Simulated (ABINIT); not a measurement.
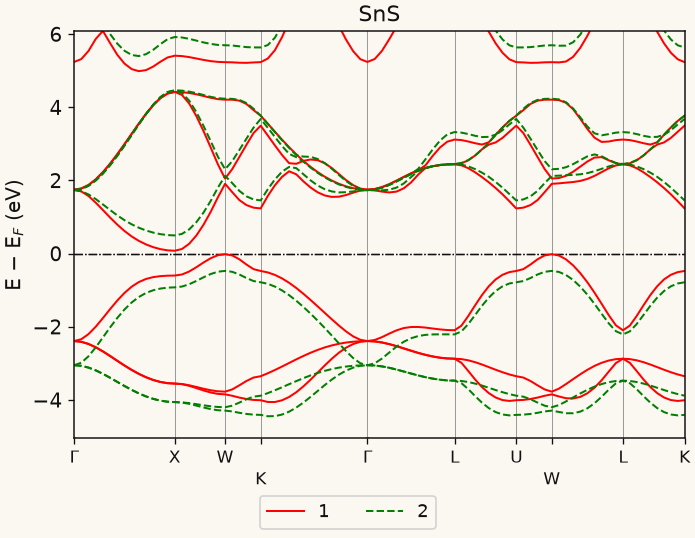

Band structures of zincblende SnS, space group F-43m, 2 atoms in the primitive cell (cubic a = 6.530 Å), by two methods on the same cell. Each is counted from its own Fermi level.

Question: Which curve is which? The methods: PBEsol, TB-mBJ.

Answer: 1 is PBEsol; 2 is TB-mBJ. PBEsol gives a gap of 0.09 eV along the path and TB-mBJ gives a gap of 0.97 eV along the path.

Settings. PBEsol: JTH PAW PBE v2.0, no spin polarisation, no spin-orbit coupling, 7×7×7 k mesh, 707 eV cutoff, Fermi-Dirac smearing of 0.05 eV (ABINIT 10.8.3 (patched build)). TB-mBJ: JTH PAW LDA v2.0, no spin polarisation, no spin-orbit coupling, 7×7×7 k mesh, 707 eV cutoff, Fermi-Dirac smearing of 0.05 eV (ABINIT 10.8.3 (patched build)).

Bands are joined in order of energy. The PAW data sets were made with another functional. Spin-orbit coupling is left out, which matters for Sn. The usual form of SnS is layered orthorhombic. LDA, GGA and most meta-GGA functionals understate gaps. TB-mBJ: the constant c of TB-mBJ comes from the pseudo density here, which moves gaps by up to 0.3 eV between sets of potentials.

Wall-clock times with 2 atoms in the input: PBEsol band structure, 2.7 min on one thread of Arm Neoverse V1; TB-mBJ band structure, 14 min on one thread of Intel Xeon Platinum 8488C (Sapphire Rapids). Launch command: `abinit run.abi > log 2>&1`. The times give a sense of scale, and aren't a controlled comparison. The hosts were shared with other jobs, which can slow a run.
